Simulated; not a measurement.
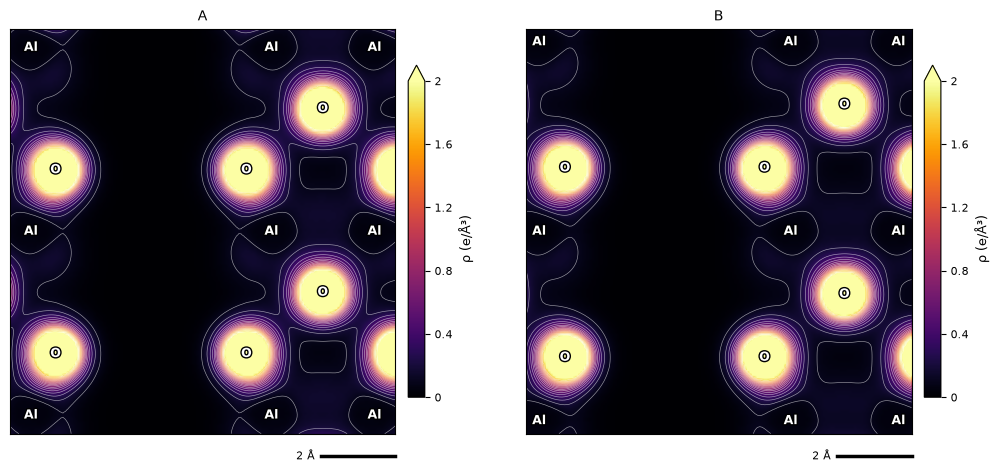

Al₂O₃. The valence charge density (pseudo) of two cells that differ in size and shape, on the (110) plane of each (indices in the axes of the calculation cell), at one length scale and on one colour scale: B has 14.3 Å³ an atom and A 12.9.

Space group P-6m2; a cell that goes back to a database of computed crystals (as listed there, or changed since), not necessarily the ambient phase.

Method: DFT r2SCAN, scalar-relativistic, plane waves, PAW.

The density is the valence pseudo-density of a PAW calculation; it isn't the true density close to the nuclei.

The larger cell:

```yaml
crystal:
  lattice:
    - [2.92759, 0.00000, 0.00000]
    - [-1.46379, 2.53537, 0.00000]
    - [0.00000, 0.00000, 9.61686]
  atoms:
    - { symbol: Al, position: [0.00000, 0.00000, 0.14999] }
    - { symbol: Al, position: [0.00000, 0.00000, 0.85001] }
    - { symbol: O, position: [0.33333, 0.66667, 0.22232] }
    - { symbol: O, position: [0.66667, 0.33333, 0.00000] }
    - { symbol: O, position: [0.33333, 0.66667, 0.77768] }
```

The smaller cell: a = 2.841 Å, b = 2.841 Å, c = 9.197 Å, α = 90.00°, β = 90.00°, γ = 120.00°.

What changes from the larger cell to the smaller?

Answer. From the larger cell to the smaller, the shortest Al–O contact goes from 1.83 to 1.77 Å, and the density at its midpoint from 0.71 to 0.79 e/Å³; the pressure goes from −11 to 2.4 GPa; the Kohn–Sham gap goes from 5.2 eV to 6.0 eV.

Timing: of two timed runs behind this (r2SCAN single point; inputs of 5 atoms), the shorter took 9.1 s of wall time and the longer 9.7 s, on one thread of Intel Xeon 6975P-C (Granite Rapids). Launch command: `dft run input.yaml --threads 1 --pin off --max-ram 2560MiB --backend cpu --events-out ev --progress --plain --runs-dir out`. The hosts were shared, and the program was a development build.
